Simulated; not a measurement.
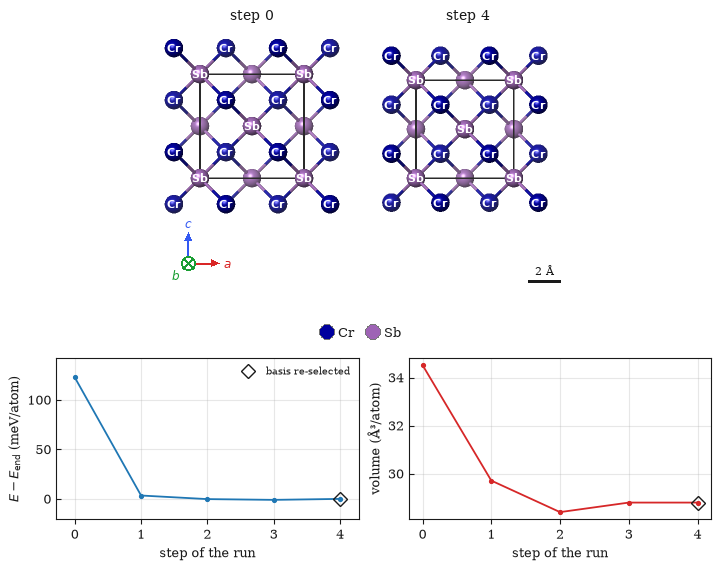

First and last geometry of a relaxation of crystalline CrSb (a generated structure, set up in F-43m), with the history of the run. A ball-and-stick model of the conventional cell (4 times the calculation's cell), seen along the b axis. Lengths and directions refer to the drawn axes.

Case: Al → Cr on all its sites, cell and atoms relaxed.

Computed with an electronic-structure code, DFT PBE, scalar-relativistic, plane waves, PAW.

Input
```yaml
crystal:
  lattice:
    - [0.0, 3.2559920081, 3.2559920081]
    - [3.2559920081, 0.0, 3.2559920081]
    - [3.2559920081, 3.2559920081, 0.0]
  atoms:
    - { symbol: Cr, position: [0.75, 0.75, 0.75], spin: 3.73 }
    - { symbol: Sb, position: [0.0, 0.0, 0.0], spin: -0.38 }
basis:
  ecutwfc: 420
kpoints:
  mp_grid: { grid: [12, 12, 12] }
hamiltonian:
  xc: pbe
scf:
  occupations: { method: gaussian, width: 0.1 }
output:
  forces: true
  stress: true
  eigenvalues: true
  populations: true
magnetization:
  spin_polarized: true
relax:
  adjacent_minimum: "off"
  f_tol: 0.01
  max_steps: 60
  cell: { stress_tol: 0.1 }
```

Launched with:
```bash
dft run input.yaml --threads 1 --pin off --max-ram 2560MiB --backend cpu --events-out ev --progress --plain --runs-dir out
```

Did the run converge, and what did it change?

It converged. After 3 accepted moves (4 points after the start) the energy has fallen by 123 meV per atom. All forces vanish by symmetry, so only the cell relaxes. Pressure: −5.75 GPa at the start and 0.00 GPa at the end. The SCF was repeated once at an unchanged geometry on a basis and grid sized afresh for the cell, which shifted the energy by 1.0 meV per atom at most. No atom moves by more than 0.005 Å relative to the cell. The drawn cell changes as follows: a = b = c 6.512 → 6.130 Å (−5.9 %); the volume changes by −16.6 %. Some distances before and after: Cr1–Sb2 2.820 → 2.655 Å. The space group stays F-43m (No. 216). Cost: 120 s on 1 thread of Arm Neoverse V2, on a shared host, peak memory 0.52 GiB.

| step | E − E(0), meV/atom | pressure, GPa | volume, Å³/atom | note |
| --- | --- | --- | --- | --- |
| 0 | 0.00 | -5.75 | 34.518 |  |
| 1 | -119.32 | -1.43 | 29.712 |  |
| 2 | -122.95 | 0.70 | 28.401 |  |
| 3 | -123.72 | -0.01 | 28.798 |  |
| 4 | -122.74 | 0.00 | 28.798 | same geometry, new basis |
